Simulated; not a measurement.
System: SiSn15O32 (cell charge +1, with a compensating background) (cell with a defect).

The calculation's input:

```
crystal:
  lattice:
    - [4.8265176369, 4.8283676022, 6.4763333159]
    - [4.8265176369, -4.8283676022, -6.4763333159]
    - [-4.8265176369, 4.8283676022, -6.4763333159]
  atoms:
    - { symbol: Si, position: [0.5, 0.875, 0.875], spin: 0.143 }
    - { symbol: Sn, position: [0.5, 0.6301336581, 0.6301336581] }
    - { symbol: Sn, position: [0.5, 0.375, 0.375] }
    - { symbol: Sn, position: [0.5, 0.1198663419, 0.1198663419] }
    - { symbol: Sn, position: [0.0, 0.375, 0.875] }
    - { symbol: Sn, position: [0.0, 0.124998983, 0.624998983] }
    - { symbol: Sn, position: [0.0, 0.875, 0.375] }
    - { symbol: Sn, position: [0.0, 0.625001017, 0.125001017] }
    - { symbol: Sn, position: [-0.00483661, 0.2460898874, 0.2460877801] }
    - { symbol: Sn, position: [-0.00483661, -0.0009243901, -0.0009264973] }
    - { symbol: Sn, position: [0.00483661, 0.7509243901, 0.7509264973] }
    - { symbol: Sn, position: [0.00483661, 0.5039101126, 0.5039122199] }
    - { symbol: Sn, position: [0.4999995493, 0.754927367, 0.2424599202] }
    - { symbol: Sn, position: [0.4999995493, 0.5075396292, -0.0049278177] }
    - { symbol: Sn, position: [0.5000004507, 0.2424603708, 0.7549278177] }
    - { symbol: Sn, position: [0.5000004507, -0.004927367, 0.5075400798] }
    - { symbol: O, position: [0.3201538744, 0.894373626, 0.8944178364], spin: 0.143 }
    - { symbol: O, position: [0.3201538744, 0.675736038, 0.6757802485], spin: 0.143 }
    - { symbol: O, position: [0.3064658078, 0.4049810603, 0.4050232831] }
    - { symbol: O, position: [0.3064658078, 0.1514425247, 0.1514847475] }
    - { symbol: O, position: [0.80677472, 0.4003508879, 0.906509827] }
    - { symbol: O, position: [0.80677472, 0.150264893, 0.656423832] }
    - { symbol: O, position: [0.8067725961, 0.9064675555, 0.4003867979] }
    - { symbol: O, position: [0.8067725961, 0.6563857983, 0.1503050407] }
    - { symbol: O, position: [0.4999831407, 0.0145482336, 0.7354349071], spin: 0.143 }
    - { symbol: O, position: [0.4999517618, 0.7765834313, 0.47032281] }
    - { symbol: O, position: [0.4999606579, 0.5333501759, 0.216610482] }
    - { symbol: O, position: [0.4999517618, 0.2796289518, 0.9733683305] }
    - { symbol: O, position: [0.9920179223, 0.5236934013, 0.718324521] }
    - { symbol: O, position: [0.9999711974, 0.2792529132, 0.4707204911] }
    - { symbol: O, position: [1.0078789114, 0.0316276798, 0.2262512316] }
    - { symbol: O, position: [0.9999711974, 0.7792507063, 0.9707182842] }
    - { symbol: O, position: [0.5000168593, 0.7354517664, 0.0145650929], spin: 0.143 }
    - { symbol: O, position: [0.5000482382, 0.4703710482, 0.7766316695] }
    - { symbol: O, position: [0.5000393421, 0.2166498241, 0.533389518] }
    - { symbol: O, position: [0.5000482382, 0.9734165687, 0.27967719] }
    - { symbol: O, position: [0.0079820777, 0.2263065987, 0.031675479] }
    - { symbol: O, position: [2.88026e-05, 0.9707492937, 0.7792817158] }
    - { symbol: O, position: [-0.0078789114, 0.7183723202, 0.5237487684] }
    - { symbol: O, position: [2.88026e-05, 0.4707470868, 0.2792795089] }
    - { symbol: O, position: [0.6798461256, 0.074263962, 0.0742197515], spin: 0.143 }
    - { symbol: O, position: [0.6798461256, 0.855626374, 0.8555821636], spin: 0.143 }
    - { symbol: O, position: [0.6935341922, 0.5985574753, 0.5985152525] }
    - { symbol: O, position: [0.6935341922, 0.3450189397, 0.3449767169] }
    - { symbol: O, position: [0.19322528, 0.599735107, 0.093576168] }
    - { symbol: O, position: [0.19322528, 0.3496491121, 0.843490173] }
    - { symbol: O, position: [0.1932274039, 0.0936142017, 0.5996949593] }
    - { symbol: O, position: [0.1932274039, 0.8435324445, 0.3496132021] }
  host:
    lattice:
      - [4.8265176369, 0.0, 0.0]
      - [0.0, 4.8283676022, 0.0]
      - [0.0, 0.0, 3.238166658]
    atoms:
      - { symbol: Sn, position: [0.5, 0.5, 0.5] }
      - { symbol: Sn, position: [0.0, 0.0, 0.0] }
      - { symbol: O, position: [0.3064962475, 0.3066616297, 0.0] }
      - { symbol: O, position: [0.8064962475, 0.1933383703, 0.5] }
      - { symbol: O, position: [0.1935037525, 0.8066616297, 0.5] }
      - { symbol: O, position: [0.6935037525, 0.6933383703, 0.0] }
total_charge: 1
basis:
  ecutwfc: 420
  xc_grid: 2
kpoints:
  mp_grid: { grid: [2, 2, 2], shift: [0.5, 0.5, 0.5] }
hamiltonian:
  xc: pbe
scf:
  occupations: { method: gaussian, width: 0.01 }
output:
  forces: true
  stress: false
  eigenvalues: true
  populations: true
  charged_corrections:
    defect_position: [0.5, 0.875, 0.875]
    epsilon: [[14.0283, 0.0, 0.0], [0.0, 14.0284, 0.0], [0.0, 0.0, 10.8953]]
  write_density: true
  write_potential: true
  elf: true
  volumetric_format: npy
magnetization:
  spin_polarized: true
relax:
  adjacent_minimum: "off"
  f_tol: 0.025
  max_steps: 45
```

Run with:

```sh
dft run input.yaml --threads 4 --pin off --max-ram 6144MiB --backend cpu --events-out ev --progress --plain --runs-dir out
```

The fields are those of the relaxed geometry.

Spin-polarised.

Method: DFT PBE, scalar-relativistic, plane waves, PAW.

Question: Predict the valence pseudo-density and electron localisation function between the atoms.

Answer: Si–O (1.88 Å): the density is about 0.74 e/Å³ at the midpoint; the ELF peaks at about 0.85 between the atoms.
Sn–O (2.09 Å): ρ is about 0.62 e/Å³ halfway; the ELF peaks at about 0.80 in the valence shell of O, 0.6 Å from its nucleus, and is about 0.25 at the midpoint: no shared electron pair shows on this line.
Sn–O (2.09 Å): the density is about 0.62 e/Å³ at the midpoint; the ELF peaks at about 0.80 in the valence shell of O, 0.6 Å from its nucleus, and is about 0.25 at the midpoint: no localised pair shows between them.
Sn–O (2.17 Å): the density is about 0.51 e/Å³ at the midpoint; the ELF peaks at about 0.80 in the valence shell of O, 0.6 Å from its nucleus, and is about 0.20 at the midpoint (no shared electron pair shows on this line).

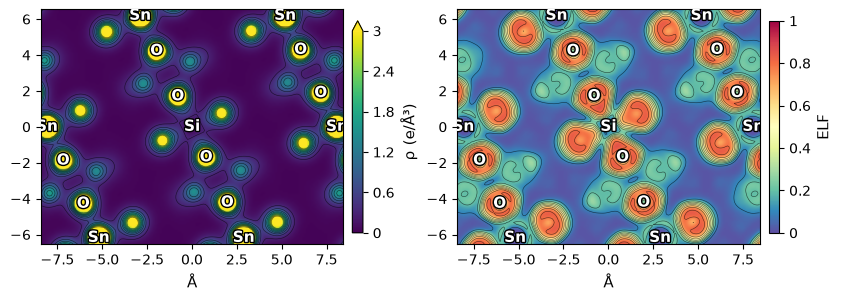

Computed valence pseudo-density and electron localisation function on the (111) plane of the calculation cell, in this order. Atoms just off the plane (Sn, 0.7 Å away and O, 0.4 Å away) can leave unmarked features too.

The density is the valence pseudo-density of a PAW calculation; it isn't the true density close to the nuclei.

Timing: a run of the PBE relaxation behind this (48 atoms in its input) needed 3 min of wall time on 4 threads of Intel Xeon Platinum 8488C (Sapphire Rapids), with a peak memory of 3.2 GiB. The machine was shared with other jobs. The program was a development build.
